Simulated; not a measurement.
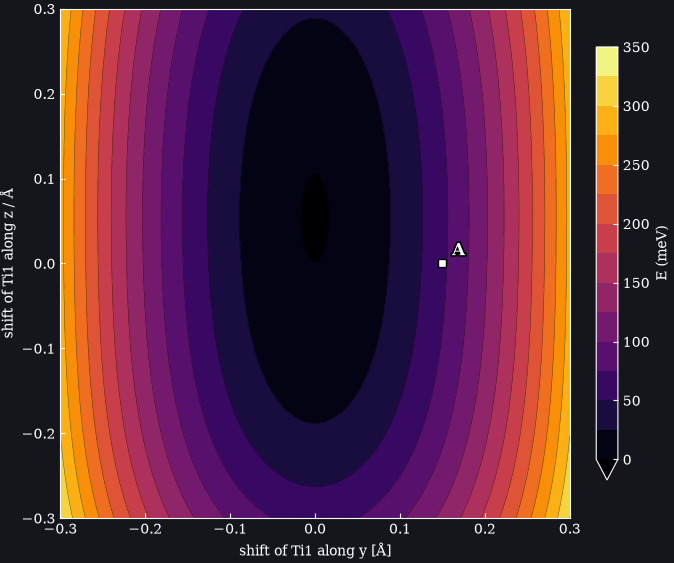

TiSi (Amm2, No. 38; 2 atoms in the cell). Atom Ti1 is moved over a plane while all other atoms and the cell stay fixed (its periodic images move with it) (x along [1 0 0], y along [0 1 0], z along [0 0 1] of the conventional cell). First axis: shift of Ti1 along y. Second axis: shift of Ti1 along z. The grid has 5 × 5 points; 15 points were computed and 10 follow by symmetry. Energies: meV per cell, counted from the lowest grid point. The reference cell is the one listed in the database, not relaxed at this level. These are results of DFT PBEsol, scalar-relativistic, plane waves, PAW, not measurements. Settings: cutoff 420 eV, k-mesh 12×18×18 in the order of the run's cell vectors, gaussian smearing 0.15 eV, no spin polarisation.

In the figure: filled contours, the point A. Between grid points the surface is interpolated.

Which way does the force act at A, and how strong is it?

A, at shift of Ti1 along y = 0.15 Å, shift of Ti1 along z = 0.00 Å, is not a stationary point. The computed force is 0.94 eV/Å in the plane, pointing left in the picture (components −0.94 and 0.03 eV/Å).
